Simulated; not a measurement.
Given this structure:

```cif
data_structure
_symmetry_space_group_name_H-M 'P 6/m m m'
_symmetry_Int_Tables_number 191
_cell_length_a 4.3092
_cell_length_b 4.3092
_cell_length_c 4.4694
_cell_angle_alpha 90.000
_cell_angle_beta 90.000
_cell_angle_gamma 120.000
_cell_volume 71.87
loop_
_atom_site_label
_atom_site_type_symbol
_atom_site_symmetry_multiplicity
_atom_site_Wyckoff_symbol
_atom_site_fract_x
_atom_site_fract_y
_atom_site_fract_z
_atom_site_occupancy
La1 La 1 a 0.00000 0.00000 0.00000 1
Ga1 Ga 2 d 0.66667 0.33333 0.50000 1
```

What does this file describe?

Its composition is LaGa$_{2}$. It is primitive hexagonal, space group P6/mmm (No. 191). The structure is of the kind named AlB₂ type. Counting shared atoms by their share gives 1 La, 2 Ga, or 3 atoms. Around each La lie twelve Ga at 3.34 Å. Ga bonds to six La and three Ga (3.34 Å to La, 2.49 Å to Ga). The bonds build a three-dimensional framework.

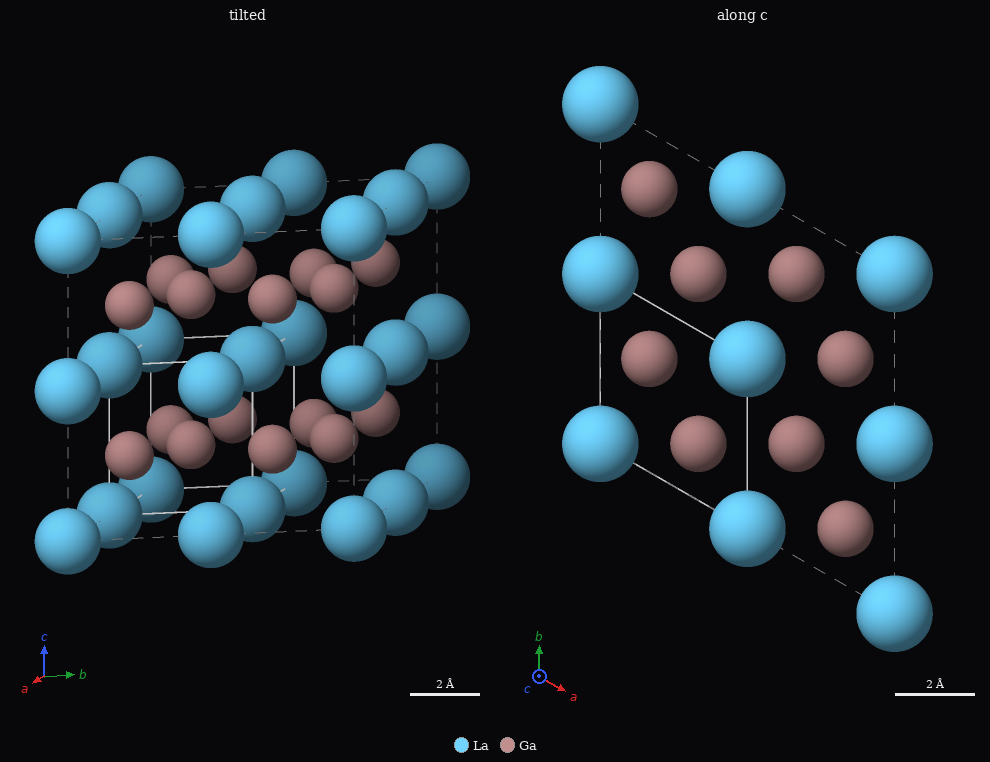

We look at a spheres-only model of the crystal slightly off an axis and along the c axis. The structure is repeated 2×2×2 times; solid lines mark one conventional unit cell. Colours: lanthanum blue, gallium pink.

Provenance: a measured structure from the Crystallography Open Database. The cell was then strained or its atoms displaced on purpose. An electronic-structure calculation with the program was run on it.

Timing: the run behind this (3 atoms in its input) took 23 s of wall time on one thread of Arm Neoverse V1, with a peak memory of 0.68 GiB. Command: `dft run input.yaml --threads 1 --pin off --max-ram 4096MiB --backend cpu --events-out ev --progress --plain --runs-dir out`. The host was shared, and the program was a development build.
